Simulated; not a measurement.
TiFe: single-point calculation (part 2 of 2)

TiFe (Pm-3m, 2 atoms in the cell); DFT, PBE+U, PAW with the program's default frozen-core files, scalar-relativistic, Ueff = 4 eV on Fe d, spin-polarised; cutoff 420 eV, 13×13×13 k-mesh, Fermi–Dirac smearing of 0.05 eV, collinear spins. The structure derives from an entry of the Crystallography Open Database. It belongs to a series of runs on one base structure; here: U = 4 eV on Fe d, PAW files.

Geometry of the input (Å; fractional positions):
```
2.9760  0.0000  0.0000
0.0000  2.9760  0.0000
0.0000  0.0000  2.9760
Ti 0.5000  0.5000  0.5000
Fe 0.0000  0.0000  0.0000
```

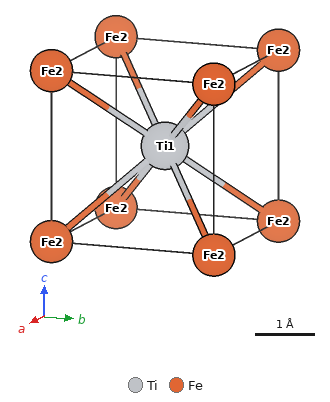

Figure 1. The input geometry (ball-and-stick view of the cell of the calculation, seen slightly off an axis; atoms are numbered from 1 in the order of the input).

**Log, continued**
```
SCF iter   1: F=—  HF=-6977.647847 eV  |F-HF|=—  |Δ(HF+E_count)|=         —  Δρ=2.57e-6 (↑2.28e-6 ↓2.57e-6)  dr2=6.16e-9  dr2_m=2.70e-11  M=0.686 μB ∫|m|=3.429 μB  ethr=2.20e-11  ⟨swp⟩=1.0  Hψ=48258  notcnv=0
preconditioner: auto → none  [metal: Δε(μ)=0.004 eV  Ē_g=5.596 eV  σ=0.050 eV  W_gap=0.02  n_scr=6 (ndim 8)  ℏωp=25.1 eV  f_vac=0.000  D(μ)=1.76/eV (n_scr^D=18)]
SCF iter   2: F=—  HF=-6977.680372 eV  |F-HF|=—  |Δ(HF+E_count)|=   3.25e-2  Δρ=2.55e-3 (↑1.75e-3 ↓2.55e-3)  dr2=3.16e-3  dr2_m=6.49e-4  M=0.832 μB ∫|m|=3.568 μB  ethr=3.57e-6  ⟨swp⟩=1.0  Hψ=44125  notcnv=0
SCF iter   3: F=—  HF=-6977.680461 eV  |F-HF|=—  |Δ(HF+E_count)|=   8.82e-5  Δρ=5.80e-4 (↑4.06e-4 ↓5.80e-4)  dr2=1.53e-4  dr2_m=3.05e-6  M=0.843 μB ∫|m|=3.577 μB  ethr=3.57e-6  ⟨swp⟩=1.0  Hψ=27580  notcnv=0
SCF iter   4: F=—  HF=-6977.680426 eV  |F-HF|=—  |Δ(HF+E_count)|=   3.42e-5  Δρ=1.61e-4 (↑4.85e-5 ↓1.61e-4)  dr2=1.15e-5  dr2_m=1.33e-6  M=0.842 μB ∫|m|=3.579 μB  ethr=7.97e-7  ⟨swp⟩=1.0  Hψ=20334  notcnv=0
SCF iter   5: F=-6977.680425 eV  HF=-6977.680425 eV  |F-HF|=4.30e-9  |Δ(HF+E_count)|=   1.20e-6  Δρ=9.83e-6 (↑4.47e-6 ↓9.83e-6)  dr2=1.49e-8  dr2_m=1.12e-8  M=0.842 μB ∫|m|=3.579 μB  ethr=3.57e-10  ⟨swp⟩=2.0  Hψ=25206  notcnv=0
SCF iter   6: F=-6977.680425 eV  HF=-6977.680425 eV  |F-HF|=4.09e-9  |Δ(HF+E_count)|=  6.37e-11  Δρ=9.84e-6 (↑4.51e-6 ↓9.84e-6)  dr2=1.47e-8  dr2_m=1.13e-8  M=0.842 μB ∫|m|=3.579 μB  ethr=5.33e-11  ⟨swp⟩=1.0  Hψ=29003  notcnv=0
SCF 2 converged in 6 iterations: F = -6977.680425 eV  dr2 = 1.47e-8
iter 1 solved again at ethr=5.26e-11 eV; its pass at ethr=3.10e-3 eV (dr2=1.47e-8 eV) is discarded
SCF iter   1: F=—  HF=-6977.680425 eV  |F-HF|=—  |Δ(HF+E_count)|=         —  Δρ=9.84e-6 (↑4.51e-6 ↓9.84e-6)  dr2=1.47e-8  dr2_m=1.13e-8  M=0.842 μB ∫|m|=3.579 μB  β_m=0.30  ethr=5.26e-11  ⟨swp⟩=1.0  Hψ=37182  notcnv=0
preconditioner: auto → none  [metal: Δε(μ)=0.003 eV  Ē_g=5.712 eV  σ=0.050 eV  W_gap=0.02  n_scr=6 (ndim 8)  ℏωp=25.1 eV  f_vac=0.000  D(μ)=1.25/eV (n_scr^D=6)]
SCF iter   2: F=-6977.680425 eV  HF=-6977.680425 eV  |F-HF|=3.27e-8  |Δ(HF+E_count)|=   5.11e-9  Δρ=9.68e-6 (↑9.68e-6 ↓4.03e-6)  dr2=3.48e-8  dr2_m=4.22e-9  M=0.842 μB ∫|m|=3.579 μB  ethr=5.26e-11  ⟨swp⟩=3.5  Hψ=24688  notcnv=0
SCF 3 converged in 2 iterations: F = -6977.680425 eV  dr2 = 3.48e-8
Symmetry: 4 space group operations
k-points: 595 of 2197
iter 1 solved again at ethr=1.24e-10 eV; its pass at ethr=3.57e-6 eV (dr2=3.48e-8 eV) is discarded
SCF iter   1: F=—  HF=-6977.680425 eV  |F-HF|=—  |Δ(HF+E_count)|=         —  Δρ=9.68e-6 (↑9.68e-6 ↓4.03e-6)  dr2=3.48e-8  dr2_m=4.21e-9  M=0.842 μB ∫|m|=3.579 μB  ethr=1.24e-10  ⟨swp⟩=1.0  Hψ=124278  notcnv=0
SCF iter   2: F=—  HF=-6977.679646 eV  |F-HF|=—  |Δ(HF+E_count)|=   7.79e-4  Δρ=2.12e-3 (↑1.47e-3 ↓2.12e-3)  dr2=3.28e-3  dr2_m=5.00e-5  M=0.850 μB ∫|m|=3.572 μB  ethr=3.57e-6  ⟨swp⟩=1.0  Hψ=110034  notcnv=0
SCF iter   3: F=—  HF=-6977.679977 eV  |F-HF|=—  |Δ(HF+E_count)|=   3.31e-4  Δρ=7.11e-4 (↑5.87e-4 ↓7.11e-4)  dr2=3.30e-4  dr2_m=8.87e-6  M=0.845 μB ∫|m|=3.582 μB  ethr=3.57e-6  ⟨swp⟩=1.0  Hψ=64156  notcnv=0
SCF iter   4: F=—  HF=-6977.680425 eV  |F-HF|=—  |Δ(HF+E_count)|=   4.48e-4  Δρ=8.32e-5 (↑5.96e-5 ↓8.32e-5)  dr2=4.27e-6  dr2_m=9.61e-8  M=0.843 μB ∫|m|=3.579 μB  ethr=1.54e-6  ⟨swp⟩=1.0  Hψ=53219  notcnv=0
an SCF along what the orbitals of the run's state read of its open shells (or to have them read: on a GPU, or by another smearing), with 44 of the crystal's symmetry operations given up (595 k-points in place of 84), reached no lower state that the run goes on to. This is no proof of a minimum
SCF converged after 2 iterations
Magnetization: 0.8424 μB (14.4212 up, 13.5788 down)
Absolute magnetization: 3.5789 μB (∫|ρ↑−ρ↓|, with the PAW one-centre terms)
Spin contamination: 0.9901 ħ² per cell (⟨S²⟩ above its minimum at these occupations)
Per-site moments (μB) at R_I (Å): [(-0.9328402096882823, 1.0631327856857768), (2.1905806591301027, 1.0631327856857768)]
Free energy (F): -6977.680425 eV
Harris-Foulkes:  -6977.680425 eV  (|F-HF|=3.27e-8)
Internal energy: -6977.669959 eV  (E = F + TS)
E sigma→0 (E₀):  -6977.675192 eV
Entropy (-TS):   -0.010466 eV (-5.233 meV/atom)
Fermi energy:    16.961757 eV
--- Per-component energies (eV) ---
  E_band       = -352.914796
  E_kinetic    = 629.777946
  E_local      = -2976.484939  (includes V_loc(G=0)·N_el)
  E_nonlocal   = 228.975573
  E_hartree    = 1262.458546
  E_xc         = -217.074601
  E_vxc        = -276.018698  (∫ρ·V_xc dr)
  E_hubbard    = 2.415867  (on-site DFT+U / exact-exchange correction)
  E_vhub       = -8.939674  (the Hubbard potential's part of the band-sum identity)
  E_paw        = -2417.029055  (= ΣΔE_a)
  E_vpaw       = -475.135603  (= ΣTr[D̂ρ^β])
  E_aug_tail   = 0.000902  (compensation charges beyond the density's cutoff)
  E_ewald      = -3490.710198
  E_smearing   = -0.010466  (= −TS)
  E_closure    = 0.000000  (closes the sum)
  Σ components = -6977.680425   (vs F -6977.680425, Δ=0.00e0)
--- Forces (eV/Å), atoms counted from 1 ---
  atom   1  Ti     0.00000000    -0.00000000    -0.00000000
  atom   2  Fe    -0.00000000     0.00000000     0.00000000
  max |Σ_I F_I| component: 1.10e-29 eV/Å
--- Stress (GPa, compression-positive) ---
       17.579024       3.949011       3.949011
        3.949011      17.579024       3.949011
        3.949011       3.949011      17.579024
  P = ⅓ Tr σ = 17.5790 GPa (175.790 kbar)
--- Band table (eV; the first three rows and the last of 462) ---
  k-point 0 ↑: bands = ["-70.4818", "-39.0598", "-36.7962", "-36.4211", "-36.4211", "-15.1988", "-15.1988", "-15.1570", "9.8382", "11.8353", "11.8353", "13.7563", "14.3699", "14.3699", "18.1210", "18.1210", "20.5310", "20.5803", "20.5803", "26.5597"]
  k-point 1 ↑: bands = ["-70.4817", "-39.0586", "-36.7965", "-36.4220", "-36.4209", "-15.2128", "-15.1979", "-15.1609", "9.9579", "11.8709", "11.8916", "13.7492", "14.3531", "14.3746", "18.0759", "18.1427", "20.3755", "20.4104", "20.5457", "26.0838"]
  k-point 2 ↑: bands = ["-70.4812", "-39.0555", "-36.7973", "-36.4243", "-36.4203", "-15.2600", "-15.1953", "-15.1633", "10.3067", "11.9728", "12.0532", "13.7269", "14.3073", "14.3916", "17.9471", "18.1793", "19.9646", "19.9952", "20.4845", "24.8670"]
  k-point 230 ↓: bands = ["-67.9124", "-39.8515", "-34.1590", "-34.0329", "-34.0328", "-16.3305", "-16.3299", "-16.3273", "14.5707", "14.6576", "15.0021", "15.0423", "15.0483", "16.3550", "20.1618", "20.1878", "20.5136", "20.5254", "25.1505", "25.7330"]
Occupation matrices written to [file]
--- Löwdin populations: 2 sites ---
  site symbol       q [e]    m [muB]
     0     Ti     11.8244    -1.3459
     1     Fe     15.8634     2.3076
  spilling = 0.011148 (of n_electrons = 28.000000)
--- Occupation matrices: 2 shells (run DFT+U table (all-electron-ortho-atomic); ε = 2.77e-3) ---
  Ti0 d_3D: site group Oh (m-3m)
  Ti0 d_3D up     Tr n = 0.8865  λ = 0.109 0.109 0.222 0.223 0.223  [2× z2 0.50 (Eg 1.00) Eg(1.00) | 3× xz 0.33 (T2g 1.00) T2g(1.00)]
  Ti0 d_3D dn     Tr n = 2.1753  λ = 0.417 0.417 0.434 0.453 0.453  [2× z2 0.27 (Eg 0.54) Eg(0.54) | xz 0.33 (T2g 1.00) T2g(1.00) | 2× z2 0.23 (T2g 0.54) T2g(0.54)]
  Fe1 d_3D: site group Oh (m-3m)
  Fe1 d_3D up     Tr n = 4.6073  λ = 0.916 0.916 0.920 0.920 0.936  [2× z2 0.49 (Eg 0.99) Eg(0.99) | 2× xz 0.33 (T2g 0.99) T2g(0.99) | xz 0.33 (T2g 1.00) T2g(1.00)]
  Fe1 d_3D dn     Tr n = 2.2785  λ = 0.164 0.164 0.379 0.786 0.786  [2× z2 0.49 (Eg 0.99) Eg(0.99) | xz 0.33 (T2g 1.00) T2g(1.00) | 2× xz 0.33 (T2g 0.99) T2g(0.99)]
  Tr n, λ and their labels are of the run-group-symmetrised matrices; stabiliser: 12 of 96 elements of G0×{1,Θ} (closed), max defect 2.5e-15 at τ = 5.9e-4
```

**File occupations.tsv**
```
# site	symbol	l	channel	k	occupation	cluster	real_ylm_label	real_ylm_weight	cubic_label	cubic_weight	pseudocubic_irrep	site_irrep	w_site_irrep	cell_site_irrep	w_cell_site_irrep
# projection_atom_Ti: [Ne] 3s2 3p6 3d2 4s2
# projection_atom_Fe: [Ne] 3s2 3p6 3d6 4s2
# site_irrep/w_site_irrep = the cluster's dominant irrep under the shell's site group (Mulliken, in the setting of the per-shell frame z, x; double-valued rows on a spinor block under rep=spin_orbital) and its weight, the cluster's purity; - without a site group
# cell_site_irrep/w_cell_site_irrep = the same under the site's group on the run's cell, the crystal's operations that keep its lattice, with its own per-shell comment where it differs; - as there, and where that group is no smaller or either group is refused
# per-shell comment: orbit = the lowest-index site symmetry-equivalent to the shell's (equal orbit: frames transported one onto the other, site_irrep comparable row by row); site group = Schoenflies (Hermann-Mauguin) with its order |G| and the Cartesian reference frame z, x its Mulliken setting refers to; rep = the representation it acts by
# run-wide comments: labels = the matrices that occupation, Tr n and the labels are of; stabiliser = how many of the operations of the cell's group, counted once without and once with time reversal, leave the matrices, ahead of any post-hoc average, as they are within tolerance, on spinors without spin-orbit coupling up to a turn of all spins (closed: these form a group); max_defect = the most by which one of these changes a shell's matrix (Frobenius norm, both spins together: an unpolarised matrix counts once for each spin)
# basis = run DFT+U table (all-electron-ortho-atomic)
# labels = run-group-symmetrised matrices
# epsilon = 2.772713e-3 provisional = false under_converged = false
# stabiliser = 12/96 closed max_defect = 2.544176e-15 tolerance = 5.881812e-4
# site 0 Ti l=2_3D: orbit=0, site group Oh (m-3m), |G|=48, z=[0.000000, 0.000000, 1.000000], x=[1.000000, 0.000000, 0.000000], rep=spin
0	Ti	2_3D	up	0	0.108888	0	z2	0.4998	z2	0.4998	Eg	Eg	0.9995	-	-
0	Ti	2_3D	up	1	0.108888	0	z2	0.4998	z2	0.4998	Eg	Eg	0.9995	-	-
0	Ti	2_3D	up	2	0.221861	1	xz	0.3332	xz	0.3332	T2g	T2g	0.9997	-	-
0	Ti	2_3D	up	3	0.223415	1	xz	0.3332	xz	0.3332	T2g	T2g	0.9997	-	-
0	Ti	2_3D	up	4	0.223415	1	xz	0.3332	xz	0.3332	T2g	T2g	0.9997	-	-
# Tr n = 0.886466
0	Ti	2_3D	dn	0	0.417351	0	z2	0.2685	z2	0.2685	Eg	Eg	0.5370	-	-
0	Ti	2_3D	dn	1	0.417351	0	z2	0.2685	z2	0.2685	Eg	Eg	0.5370	-	-
0	Ti	2_3D	dn	2	0.433722	1	xz	0.3333	xz	0.3333	T2g	T2g	1.0000	-	-
0	Ti	2_3D	dn	3	0.453462	2	z2	0.2315	z2	0.2315	T2g	T2g	0.5370	-	-
0	Ti	2_3D	dn	4	0.453462	2	z2	0.2315	z2	0.2315	T2g	T2g	0.5370	-	-
# Tr n = 2.175348
# site 1 Fe l=2_3D: orbit=1, site group Oh (m-3m), |G|=48, z=[0.000000, 0.000000, 1.000000], x=[1.000000, 0.000000, 0.000000], rep=spin
1	Fe	2_3D	up	0	0.915712	0	z2	0.4941	z2	0.4941	Eg	Eg	0.9882	-	-
1	Fe	2_3D	up	1	0.915712	0	z2	0.4941	z2	0.4941	Eg	Eg	0.9882	-	-
1	Fe	2_3D	up	2	0.920024	1	xz	0.3294	xz	0.3294	T2g	T2g	0.9882	-	-
1	Fe	2_3D	up	3	0.920024	1	xz	0.3294	xz	0.3294	T2g	T2g	0.9882	-	-
1	Fe	2_3D	up	4	0.935836	2	xz	0.3333	xz	0.3333	T2g	T2g	1.0000	-	-
# Tr n = 4.607309
1	Fe	2_3D	dn	0	0.163934	0	z2	0.4944	z2	0.4944	Eg	Eg	0.9888	-	-
1	Fe	2_3D	dn	1	0.163934	0	z2	0.4944	z2	0.4944	Eg	Eg	0.9888	-	-
1	Fe	2_3D	dn	2	0.379292	1	xz	0.3333	xz	0.3333	T2g	T2g	1.0000	-	-
1	Fe	2_3D	dn	3	0.785647	2	xz	0.3296	xz	0.3296	T2g	T2g	0.9888	-	-
1	Fe	2_3D	dn	4	0.785647	2	xz	0.3296	xz	0.3296	T2g	T2g	0.9888	-	-
# Tr n = 2.278454
```

**File populations.tsv**
```
# site	symbol	l	j	q_up	q_dn
# orbitals = lowdin
# n_electrons = 28.000000
# spilling = 0.011148
# projection_atom_Ti: [Ne] 3s2 3p6 3d2 4s2
# projection_atom_Fe: [Ne] 3s2 3p6 3d6 4s2
0	Ti	0_3S	-	0.962338	0.961316
0	Ti	0_4S	-	0.421083	0.491352
0	Ti	1_3P	-	2.994531	2.996582
0	Ti	2_3D	-	0.861327	2.135898
1	Fe	0_3S	-	0.988456	0.989795
1	Fe	0_4S	-	0.462851	0.461051
1	Fe	1_3P	-	2.994429	2.996878
1	Fe	2_3D	-	4.639794	2.330180
```

**Results in brief**

```json
{"quantity": "outcome", "value": "converged"}
{"quantity": "space group (tolerance 0.01 Å)", "value": "Pm-3m (221)"}
{"quantity": "electrons treated", "value": "28"}
{"quantity": "free energy", "value": "−6977.6804 eV"}
{"quantity": "Fermi energy", "value": "16.962 eV"}
{"quantity": "net moment of the cell", "value": "0.84 μB"}
{"quantity": "integrated absolute moment", "value": "3.58 μB"}
{"quantity": "pressure", "value": "17.58 GPa"}
{"quantity": "electronic character", "value": "metal"}
{"quantity": "largest force (length of the vector)", "value": "under 0.001 eV/Å"}
{"quantity": "hardware", "value": "1 thread of Arm Neoverse V2, 24 GiB of memory available, shared host"}
{"quantity": "wall time", "value": "3 min"}
{"quantity": "peak memory", "value": "2 GiB"}
```

**Notes**

The cell is under a pressure of 17.6 GPa at this level, so it is not at its equilibrium volume.
